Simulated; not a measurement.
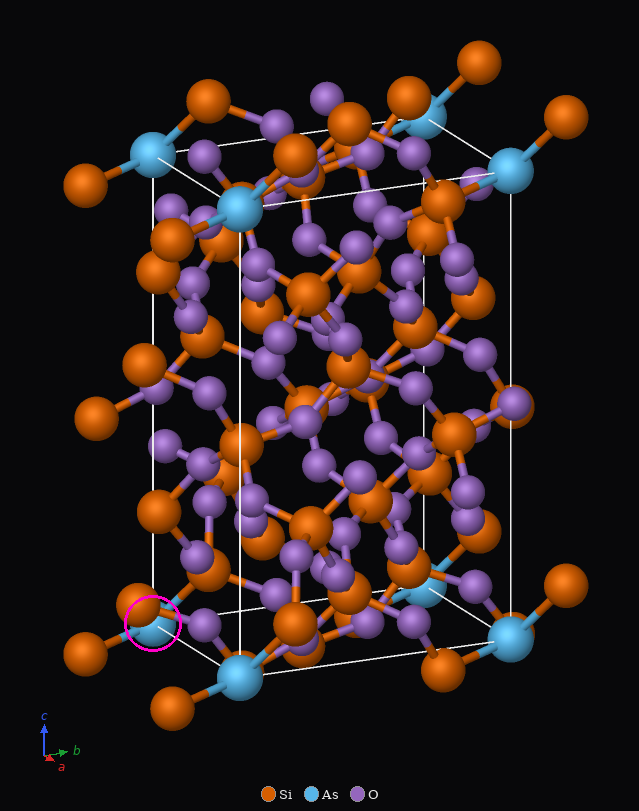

The crystal in a ball-and-stick representation, seen slightly off an axis. Lines trace the edges of the simulation cell. The first bonded neighbours in the surrounding cells are also shown.

Treated as bonds: As–Si up to 2.67 Å, O–Si up to 2.05 Å (cut-off distances).

The composition is Si18AsO35.

### Describe the coordination of O.

Each O has two Si in a bent arrangement.

### Describe the bonded network.

The bonds build a three-dimensional framework.

Provenance: a measured structure from the Crystallography Open Database, repeated into a supercell with a point defect put in. The atoms were relaxed in a fixed cell with the program, DFT, PBE, plane-wave PAW, scalar-relativistic.

The run behind this (54 atoms in its input) took 8.4 min on 4 threads of Arm Neoverse V1, with a peak memory of 3.5 GiB. The host was shared, so the time is rough. The program was a development build.
